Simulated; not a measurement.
## Electronic structure of K₄LaMg₃F₁₂ (cell with a defect) in real space

```cif
data_structure
_symmetry_space_group_name_H-M 'P 1'
_symmetry_Int_Tables_number 1
_cell_length_a 7.0215
_cell_length_b 7.0215
_cell_length_c 7.0215
_cell_angle_alpha 109.471
_cell_angle_beta 109.471
_cell_angle_gamma 109.471
_cell_volume 266.49
loop_
_atom_site_label
_atom_site_type_symbol
_atom_site_fract_x
_atom_site_fract_y
_atom_site_fract_z
_atom_site_occupancy
K1 K 0.50000 0.50000 0.50000 1
K2 K 0.00000 0.00000 0.50000 1
K3 K 0.00000 0.50000 0.00000 1
K4 K 0.50000 0.00000 0.00000 1
La1 La 0.50000 0.50000 0.00000 1
Mg1 Mg 0.00000 0.00000 0.00000 1
Mg2 Mg 0.00000 0.50000 0.50000 1
Mg3 Mg 0.50000 0.00000 0.50000 1
F1 F 0.25000 0.00000 0.25000 1
F2 F 0.77415 0.50000 0.27415 1
F3 F 0.75000 0.00000 0.75000 1
F4 F 0.22585 0.50000 0.72585 1
F5 F 0.75000 0.25000 0.50000 1
F6 F 0.25000 0.75000 0.50000 1
F7 F 0.22585 0.22585 0.00000 1
F8 F 0.77415 0.77415 0.00000 1
F9 F 0.00000 0.25000 0.25000 1
F10 F 0.50000 0.77415 0.27415 1
F11 F 0.50000 0.22585 0.72585 1
F12 F 0.00000 0.75000 0.75000 1
```

Spin-polarised.

Computed with DFT PBE, scalar-relativistic, plane waves, PAW.

Core electrons are frozen (PAW), and the valence fields are smoothed inside the atomic spheres.

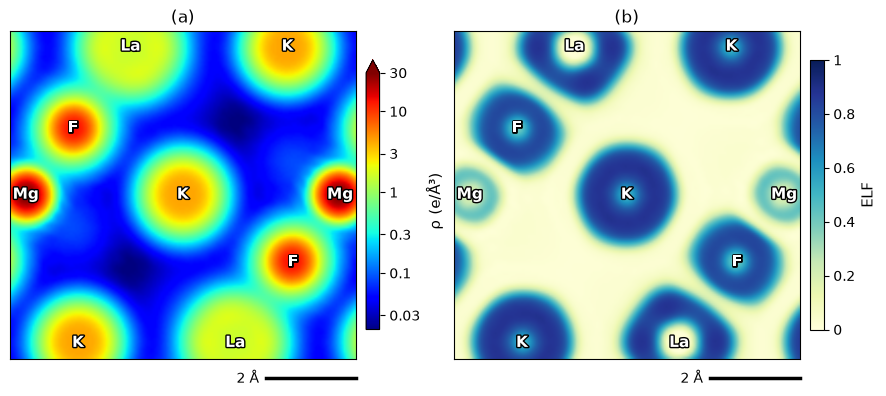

Figure 1. (a) valence charge density (pseudo); (b) electron localisation function on the (100) plane of the calculation cell.

Interpret the plot.

Answer. The plane passes through K, La, Mg and F nuclei. Mg–F (1.83 Å): the density is about 0.52 e/Å³ at the midpoint; the ELF peaks at about 0.80 in the valence shell of F, 0.6 Å from its nucleus, and is about 0.25 at the midpoint; no shared electron pair shows on this line. La–F (2.22 Å): the density is about 0.62 e/Å³ at the midpoint, with its minimum of 0.54 e/Å³ about 1.2 Å from La; the ELF is about 0.30 at the midpoint and 0.15 at its lowest between the atoms (no localised pair shows between them). K–F (2.87 Å): the density is about 0.08 e/Å³ at the midpoint; the ELF is about 0 at the midpoint: no shared electron pair shows on this line. Between the atoms the lowest density in this plane is 0.02 e/Å³. The features right at K and La lie inside the PAW spheres, where the map follows smoothed inner orbitals and isn't to be read closely.

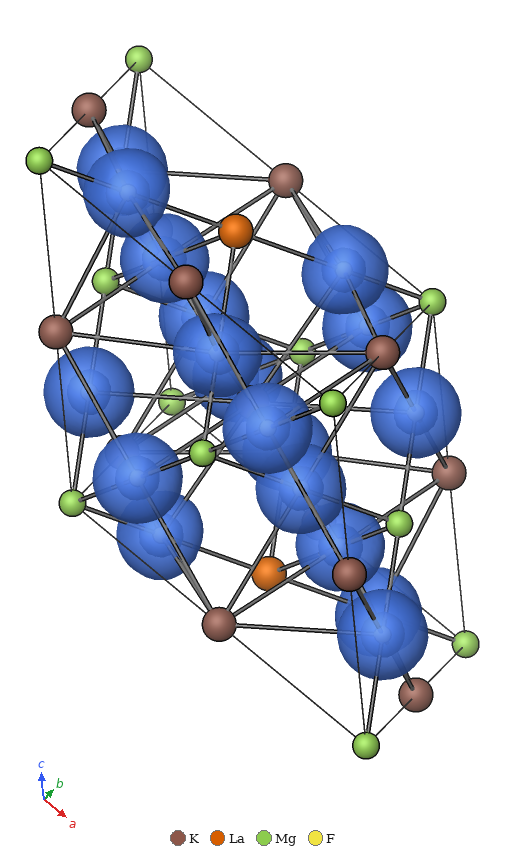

Figure 2. Isosurface of the ELF at 0.75 (blue), seen slightly off an axis. Only the valence region is drawn (cores and ρ < 0.01 e/Å³ removed). Sticks mark near contacts.

What do the ELF domains correspond to?

Answer. The surface consists of twelve regions wrapped around F (the valence shell of each), counted in one cell of 20 atoms. Any copies at cell faces, edges or corners count once.

Does the calculation give a band gap?

Answer. It has no gap at the Fermi level at this level of theory.

Time and hardware: the PBE relaxation behind this (20 atoms in its input) took 12 s on 8 threads of Arm Neoverse V1, with a peak memory of 0.86 GiB. Command: `dft run input.yaml --threads 8 --pin off --max-ram 14336MiB --backend cpu --events-out ev --progress --plain --runs-dir out`. The host was shared, so the time is rough. The program was a development build.
